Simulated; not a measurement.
# WO$_{3}$: single-point calculation

The run: single-point calculation of WO$_{3}$ (P6/mmm, 12 atoms in the cell). Method and program: DFT PBE, scalar-relativistic, plane waves, PAW, PAW set soft_1, no spin polarisation.

The structure derives from an entry of the Crystallography Open Database. Figures and captions count atoms from 1; the log counts them from 0 in places.

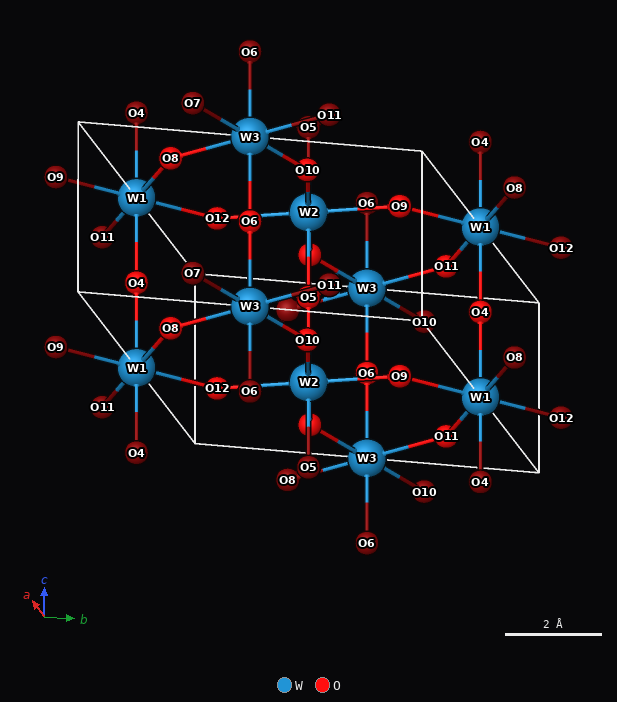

*The input geometry (ball-and-stick view of the cell of the calculation, seen at an oblique angle; neighbours outside the cell are drawn fainter; atoms are numbered from 1 in the order of the input).*

Near neighbours in the crystal (not all of them lie inside the picture): W has 6 O at 1.92 to 1.99 Å; O has 2 W at 1.92 to 1.99 Å.

### Summary

| quantity | value |
| --- | --- |
| outcome | converged |
| space group (tolerance 0.01 Å) | P6/mmm (191) |
| electrons treated | 96 |
| free energy | −36266.7646 eV |
| Fermi energy | 4.931 eV |
| gap on the k-point mesh | 0.54 eV |
| pressure | −7.38 GPa |
| largest force (length of the vector) | 1.782 eV/Å |
| hardware | 4 threads of Arm Neoverse V2, 24 GiB of memory available, shared host |
| wall time | 13 s (CPU time 52 s) |
| peak memory | 0.86 GiB |

### Remarks

Warnings of the run: the exchange-correlation potential is rough where the density is thin. Spin–orbit coupling is left out, which matters for W.

### Input
```yaml
crystal:
  lattice:
    - [7.2876213203, 0.0, 0.0]
    - [-3.6438106602, 6.3112651966, 0.0]
    - [0.0, 0.0, 3.9899726729]
  atoms:
    - { symbol: W, position: [0.5, 0.0, 0.0] }
    - { symbol: W, position: [0.5, 0.5, 0.0] }
    - { symbol: W, position: [0.0, 0.5, 0.0] }
    - { symbol: O, position: [0.5, 0.0, 0.5] }
    - { symbol: O, position: [0.5, 0.5, 0.5] }
    - { symbol: O, position: [0.0, 0.5, 0.5] }
    - { symbol: O, position: [0.2011227751, 0.4022455502, 0.0] }
    - { symbol: O, position: [0.7988772249, 0.2011227751, 0.0] }
    - { symbol: O, position: [0.5977544498, 0.7988772249, 0.0] }
    - { symbol: O, position: [0.7988772249, 0.5977544498, 0.0] }
    - { symbol: O, position: [0.2011227751, 0.7988772249, 0.0] }
    - { symbol: O, position: [0.4022455502, 0.2011227751, 0.0] }
basis:
  ecutwfc: 520.0
kpoints:
  mp_grid: { grid: [6, 6, 8] }
hamiltonian:
  xc: pbe
  pseudopotentials: { kind: paw, paw: { folder: soft_1 } }
scf:
  occupations: { method: gaussian, width: 0.05 }
output:
  forces: true
  stress: true
  eigenvalues: true
  write_density: true
  write_potential: true
  elf: true
  volumetric_format: npy
```

Launched with:
```bash
dft run input.yaml --threads 4 --pin off --max-ram 8192MiB --backend cpu --events-out ev --progress --plain --runs-dir out
```

### What the program printed
```
Engine: dft, aarch64-unknown-linux-gnu
Pseudopotentials: kind: paw
Pseudopotential: W, paw, valence charge 14, recommended cutoff 420 eV (normal), [file]
Pseudopotential: O, paw, valence charge 6, recommended cutoff 420 eV (normal), [file]
Functional definition: PBE
  parameter kappa = 0.804
  parameter beta = 0.06672455060314922
  exchange = pbe_x(kappa = kappa, mu = beta*pi^2/3)
  correlation = pbe_c(beta = beta)
Crystal: 12 atoms, lattice volume = 183.515 Å³
Basis set: ecut = 520 eV, 4965 PW (Γ), exchange–correlation on 120×120×60 points (8 copies of the dense FFT grid, shifted against one another)
Bands: 60, of which v1, the nominal top of the filled ones, is band 48 counted from 1 (47 counted from 0)
Symmetry: 24 space group operations
Space group: P6/mmm (ITA 191), of the structure as read, at distance tolerance 5.7e-5 Å
k-points: 35 of 288
Non-local potential: W, projectors of the file, l = 0: 3, l = 1: 2, l = 2: 2, l = 3: 1
Non-local potential: O, projectors of the file, l = 0: 2, l = 1: 2, l = 2: 1
PAW form: soft (Blöchl's): semilocal exchange-correlation on the pseudo side does not see the compensation charge
PAW one-centre angular grid: W, 590 points (default); XC on 64 Gauss nodes
PAW one-centre angular grid: O, 110 points (default); XC on 64 Gauss nodes
Initial density: superposition of atomic densities (chi_scale 0.1, normalization cell, long waves kept (reshape's long-wave potential 0.10 eV rms))
Initial wavefunctions: pseudopotential atomic-orbital guess
Functional: x = pbe(κ = 0.804, μ = 0.2195149727645171), c = pbe(β = 0.06672455060314922)
SCF iter   1: F=—  HF=-36272.513370 eV  |F-HF|=—  |Δ(HF+E_count)|=         —  Δρ=1.21e-1  dr2=2.90e1  ethr=3.10e-3  ⟨swp⟩=6.1  Hψ=7450  notcnv=0  defer=2
preconditioner: auto → Resta (q_TF=auto, 2.449 Å⁻¹)  ε∞=4.8  [insulator: Δε(μ)=2.659 eV  Ē_g=11.963 eV  σ=0.050 eV  W_gap=1.00  n_scr=44 (ndim 8)  ℏωp=23.3 eV  f_vac=0.180  D(μ)=0.00/eV (n_scr^D=0)  ε∞_Penn≈4.8]
SCF iter   2: F=—  HF=-36267.589874 eV  |F-HF|=—  |Δ(HF+E_count)|=    4.92e0  Δρ=6.51e-2  dr2=5.53e0  ethr=3.10e-3  ⟨swp⟩=3.9  Hψ=5847  notcnv=0  defer=117
preconditioner: auto → LDOS  [metal: Δε(μ)=0.003 eV  Ē_g=10.299 eV  σ=0.050 eV  W_gap=0.04  n_scr=44 (ndim 8)  ℏωp=23.3 eV  f_vac=0.199  D(μ)=2.77/eV (n_scr^D=8)  β→1.0]
SCF iter   3: F=—  HF=-36266.914712 eV  |F-HF|=—  |Δ(HF+E_count)|=   6.75e-1  Δρ=1.98e-2  dr2=9.50e-1  ethr=3.10e-3  ⟨swp⟩=2.2  Hψ=3695  notcnv=0  defer=105
SCF iter   4: F=—  HF=-36266.778270 eV  |F-HF|=—  |Δ(HF+E_count)|=   1.36e-1  Δρ=4.14e-3  dr2=4.41e-2  ethr=9.90e-4  ⟨swp⟩=2.1  Hψ=3303  notcnv=0  defer=109
SCF iter   5: F=—  HF=-36266.765974 eV  |F-HF|=—  |Δ(HF+E_count)|=   1.23e-2  Δρ=1.29e-3  dr2=5.89e-3  ethr=4.59e-5  ⟨swp⟩=2.0  Hψ=3460  notcnv=0  defer=109
SCF iter   6: F=—  HF=-36266.764656 eV  |F-HF|=—  |Δ(HF+E_count)|=   1.32e-3  Δρ=4.65e-4  dr2=3.61e-4  ethr=6.14e-6  ⟨swp⟩=2.3  Hψ=3328  notcnv=0  defer=109
SCF iter   7: F=—  HF=-36266.764618 eV  |F-HF|=—  |Δ(HF+E_count)|=   3.79e-5  Δρ=1.04e-4  dr2=2.65e-5  ethr=3.76e-7  ⟨swp⟩=2.0  Hψ=3014  notcnv=0  defer=109
SCF iter   8: F=—  HF=-36266.764650 eV  |F-HF|=—  |Δ(HF+E_count)|=   3.19e-5  Δρ=1.99e-5  dr2=4.24e-7  ethr=2.76e-8  ⟨swp⟩=2.3  Hψ=3249  notcnv=0  defer=109
SCF iter   9: F=—  HF=-36266.764650 eV  |F-HF|=—  |Δ(HF+E_count)|=   4.16e-7  Δρ=8.28e-6  dr2=1.75e-7  ethr=1.04e-10  ⟨swp⟩=16.4  Hψ=15569  notcnv=0
SCF iter  10: F=-36266.764650 eV  HF=-36266.764650 eV  |F-HF|=5.22e-9  |Δ(HF+E_count)|=   3.15e-8  Δρ=1.72e-6  dr2=6.96e-9  ethr=1.04e-10  ⟨swp⟩=7.9  Hψ=11993  notcnv=0
SCF 1 converged in 10 iterations: F = -36266.764650 eV  dr2 = 6.96e-9
  greatest PAW one-centre occupation: 1.000 electrons in one spin orbital (limit 2), on the W atom at site 1 (counted from 0), in its partial waves of l = 0
```

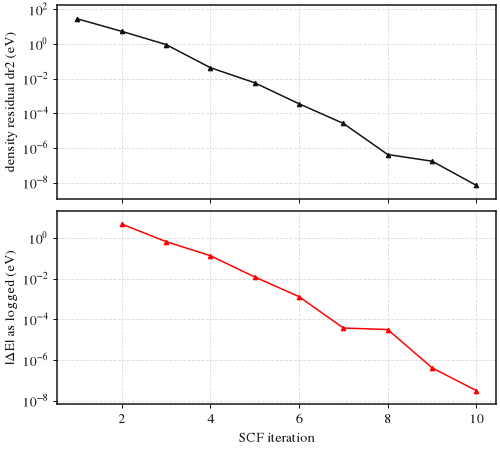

*Convergence of the self-consistent field: density residual dr2 and size of the energy change against the SCF iteration.*

The residual falls at every step.

```
WARN: The input density's exchange-correlation potential varies sharply where the density is thin. Do not read a vacuum level from v_tot or v_xc, or from such a field of the output density. On a cell that repeats whose density bears no net charge and no dipole along the vacuum's axis use v_es (v_loc + v_h of the components); under efield.dipole_correction with no amplitude use v_es + v_field, which holds any external_charges[].barrier, or the levels of the report's work_function block, which leave it out; under a non-zero efield.amplitude the vacuum is tilted and has no level; on a cell that repeats and bears such a dipole with no correction it is tilted too, and efield.dipole_correction with no amplitude gives each side of its ramp a level where efield: is served; in a cell that repeats whose density bears a net charge (total_charge, or a fill off its count) it is curved and has none; of a slab under crystal.periodic whose density bears no net charge use v_es, which has a level on each side, short of where the two are joined; of another it falls or rises all the way out and has none; of a slab beside external_charges read slab_vacuum_level instead, which it has where they leave it neutral. The grid or the basis barely resolves most such structure, and the values can differ between equally converged runs; as a rule a tighter scf.convergence.dr2_threshold does not remove it. Where the density itself ripples (under the LDA too) a higher basis.ecutwfc lessens it. The files hold the spikes' plane waves up to the density's cutoff. Files: v_tot and the like, and their columns of v_z.tsv (output.write_potential); v_xc and the like, and their columns of v_comp_z.tsv (output.write_potential_components); where files of the output density stand in their place, no point of their own thin density is over the threshold below, and this is of outcome.potential() and, of a run that writes arrays (npy), the arrays of these names. Measured: with its Gaussian average of σ = 0.25 Å subtracted twice, the exchange-correlation potential is over 0.1 eV at 609 of the grid points where the equally averaged density (valence and model cores) is under 1e-3 e/Å³, and 1.67 eV at the most among them, at an averaged density of 3.2e-4 e/Å³. See output.write_potential in the manual, Limitations
SCF converged after 10 iterations
Free energy (F): -36266.764650 eV
Harris-Foulkes:  -36266.764650 eV  (|F-HF|=5.22e-9)
Internal energy: -36266.764650 eV  (E = F + TS)
E sigma→0 (E₀):  -36266.764650 eV
Fermi energy:    4.930717 eV
--- Per-component energies (eV) ---
  E_band       = -1183.299373
  E_kinetic    = 2735.376989
  E_local      = -9385.434795  (includes V_loc(G=0)·N_el)
  E_nonlocal   = 395.233871
  E_hartree    = 3717.468200
  E_xc         = -1430.761386
  E_vxc        = -1493.571004  (∫ρ·V_xc dr)
  E_paw        = -27192.585800  (= ΣΔE_a)
  E_vpaw       = -869.838691  (= ΣTr[D̂ρ^β])
  E_aug_tail   = 0.002040  (compensation charges beyond the density's cutoff)
  E_ewald      = -5106.063768
  E_smearing   = -0.000000  (= −TS)
  E_closure    = 0.000000  (closes the sum)
  Σ components = -36266.764650   (vs F -36266.764650, Δ=0.00e0)
--- Forces (eV/Å), atoms counted from 1 ---
  atom   1  W      0.00000000     0.00000000     0.00000000
  atom   2  W     -0.00000000     0.00000000     0.00000000
  atom   3  W      0.00000000     0.00000000     0.00000000
  atom   4  O     -0.00000000     0.00000000     0.00000000
  atom   5  O     -0.00000000    -0.00000000     0.00000000
  atom   6  O     -0.00000000     0.00000000     0.00000000
  atom   7  O     -0.00000000     1.78181283     0.00000000
  atom   8  O     -1.54309518     0.89090642     0.00000000
  atom   9  O     -1.54309518    -0.89090642     0.00000000
  atom  10  O      0.00000000    -1.78181283     0.00000000
  atom  11  O      1.54309518    -0.89090642     0.00000000
  atom  12  O      1.54309518     0.89090642     0.00000000
  max |Σ_I F_I| component: 4.44e-16 eV/Å
--- Stress (GPa, compression-positive) ---
       -1.043074      -0.000000       0.000000
       -0.000000      -1.043074       0.000000
        0.000000       0.000000     -20.047872
  P = ⅓ Tr σ = -7.3780 GPa (-73.780 kbar)
--- Band table (eV; the first three rows and the last of 35) ---
  k-point 0: bands = ["-70.4156", "-70.4141", "-70.4141", "-34.6438", "-34.6390", "-34.6390", "-34.5630", "-34.5255", "-34.5255", "-34.4541", "-34.4467", "-34.4467", "-13.7419", "-13.2116", "-13.2116", "-12.4502", "-12.4502", "-12.4466", "-11.9425", "-11.9425", "-11.7773", "-2.2135", "-2.2135", "-1.8424", "-0.8466", "1.0230", "1.0230", "1.1734", "1.4376", "1.5021", "1.9014", "1.9014", "2.1229", "2.1725", "2.1725", "2.3094", "2.3094", "3.1844", "3.1844", "3.3782", "3.3782", "3.4955", "3.4955", "3.5020", "3.5909", "3.8485", "3.8784", "3.8784", "5.2004", "5.3405", "5.3405", "6.5945", "6.5945", "8.0832", "8.0884", "8.5868", "8.5868", "9.6712", "9.9360", "9.9360"]
  k-point 1: bands = ["-70.4157", "-70.4141", "-70.4141", "-34.6435", "-34.6387", "-34.6387", "-34.5627", "-34.5252", "-34.5252", "-34.4594", "-34.4520", "-34.4520", "-13.7185", "-13.1990", "-13.1990", "-12.3385", "-12.3295", "-12.3295", "-11.9393", "-11.9393", "-11.7742", "-2.2115", "-2.2115", "-1.8413", "-0.8373", "0.7187", "0.7187", "0.7518", "1.0575", "1.5116", "1.5473", "1.5473", "1.9095", "1.9095", "2.3306", "2.3306", "2.4026", "3.1099", "3.2389", "3.2389", "3.3160", "3.3160", "3.3261", "3.4526", "3.4526", "3.6202", "3.6202", "3.6793", "5.8557", "5.9479", "5.9479", "6.5973", "6.5973", "8.2018", "8.2123", "8.6800", "8.6800", "10.3684", "10.6918", "10.6918"]
  k-point 2: bands = ["-70.4157", "-70.4142", "-70.4142", "-34.6428", "-34.6380", "-34.6380", "-34.5621", "-34.5246", "-34.5246", "-34.4723", "-34.4647", "-34.4647", "-13.6712", "-13.1767", "-13.1767", "-12.0462", "-12.0068", "-12.0068", "-11.9315", "-11.9315", "-11.7665", "-2.2073", "-2.2073", "-1.8385", "-0.8146", "-0.0260", "0.1570", "0.1837", "0.1837", "0.1982", "0.1982", "1.5444", "1.9198", "1.9198", "2.3414", "2.3414", "2.5554", "2.6232", "2.6401", "2.6779", "2.6779", "3.1309", "3.1309", "3.4518", "3.4518", "4.0931", "4.1216", "4.1216", "6.6038", "6.6038", "6.8910", "6.9536", "6.9536", "8.3208", "8.5424", "8.9642", "8.9642", "11.5480", "11.6612", "11.6612"]
  k-point 34: bands = ["-70.4150", "-70.4150", "-70.4142", "-34.6201", "-34.6114", "-34.6114", "-34.5709", "-34.5709", "-34.5411", "-34.4865", "-34.4865", "-34.4826", "-13.1381", "-13.1381", "-12.7353", "-12.4456", "-12.1884", "-12.1884", "-11.5072", "-11.5072", "-11.4668", "-1.5866", "-1.5524", "-1.5524", "-1.2121", "-1.1784", "-1.1784", "-0.1225", "0.0306", "0.0306", "0.3202", "0.3202", "0.7776", "0.7776", "0.7882", "0.7882", "1.1546", "1.2686", "1.5466", "3.5561", "3.5561", "3.5710", "3.5710", "3.7959", "3.9062", "4.4105", "4.4555", "4.4555", "7.0024", "8.1211", "8.1211", "8.2910", "8.2910", "8.3790", "8.9931", "8.9931", "9.0308", "12.5805", "12.8162", "12.8162"]
```

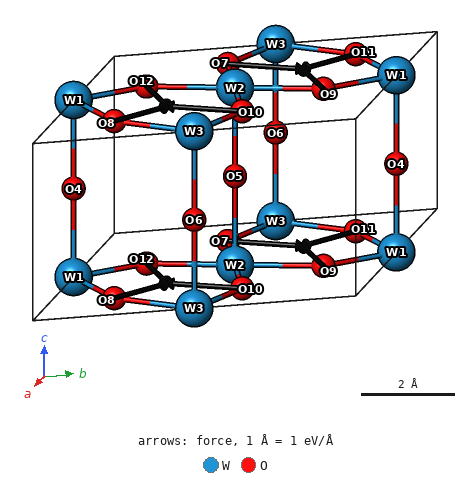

*Forces on the atoms as black arrows (ball-and-stick view of the cell of the calculation, seen slightly off an axis; atoms are numbered from 1 in the order of the input).*

The largest act on O7, O8, O9, O10, O11, O12 (1.78 eV/Å). The geometry is not a stationary point of this energy.

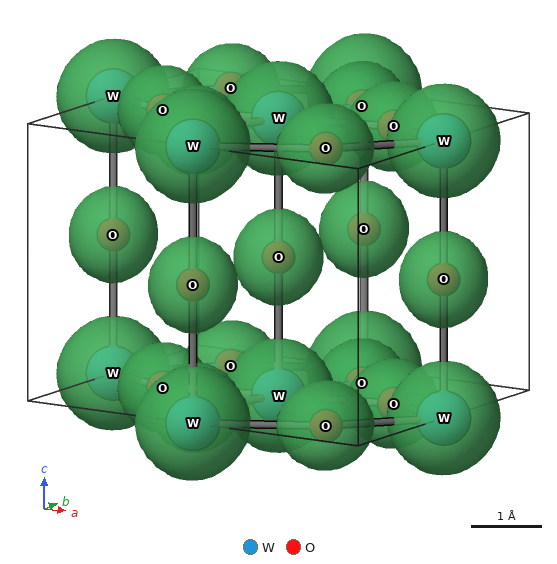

*Isosurface of the valence electron density at 1.5 e/Å³ (green), seen slightly off an axis. Sticks mark near contacts. The outline is the cell set on symmetry axes.*

At this value the density breaks into separate islands; it holds about 60 % of the electrons treated as valence (semicore included). It is pinched off along the W–O (1.92 Å) and W–O (1.99 Å) contacts. On the grid the lowest density along these lines, outside the cores, is 1 e/Å³ (W–O, 1.92 Å) and 0.85 e/Å³ (W–O, 1.99 Å). In a PAW calculation such maps are meaningful between the atoms, not at the nuclei.

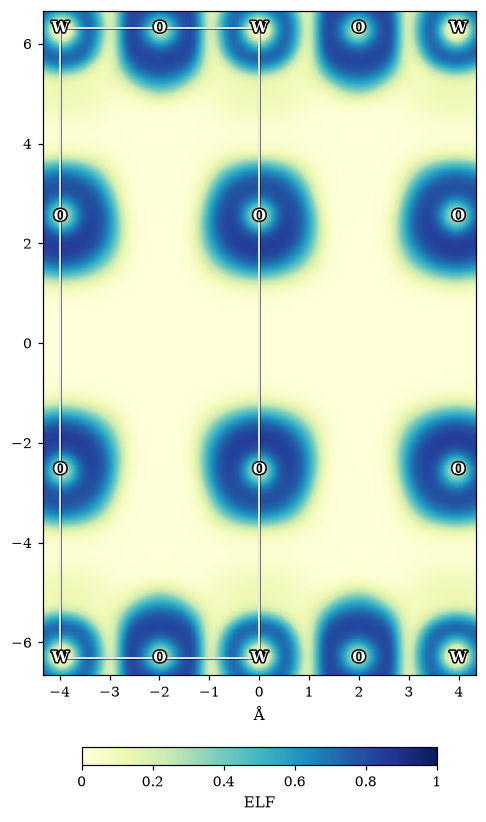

*Electron localisation function on the (110) plane of the conventional cell.*

The section cuts through W and O sites. W–O (1.99 Å): the ELF peaks at about 0.80 in the valence shell of O, 0.6 Å from its nucleus, and drops to about 0.20 between the two atoms. The strong features right at W lie inside the PAW spheres (semicore, d or f shells) and say nothing about bonding.
